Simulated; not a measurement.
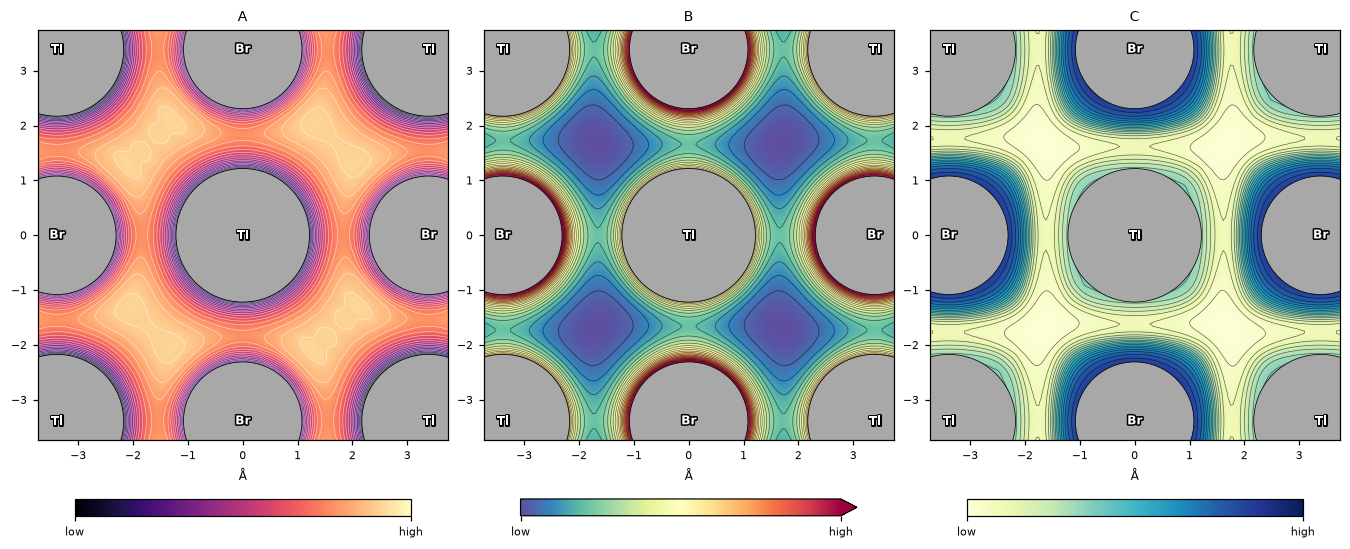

TlBr: 3 fields on the (001) plane of the conventional cell, with unlabelled colour scales. Grey discs cover the atomic cores.

Space group Fm-3m; a structure from a database of computed crystals, not necessarily the ambient phase.

Computed with an electronic-structure code, DFT PBE+D3(BJ), scalar-relativistic, plane waves, PAW.

Question: Which field does each panel show? The fields are: electron localisation function, electrostatic potential energy of an electron and valence pseudo-density.

Answer: Panel A: electrostatic potential energy of an electron (low next to the atoms, rising into the space between them). Panel B: valence pseudo-density. Panel C: electron localisation function. From the grid: Tl–Br (3.39 Å): ρ at the midpoint is about 0.11 e/Å³; the ELF is about 0.10 at the midpoint: no shared electron pair shows on this line.

The PBE+D3(BJ) single point behind this (2 atoms in its input) needed 10 s on one thread of Intel Xeon 6975P-C (Granite Rapids). The host was shared with other jobs. The program was a development build.
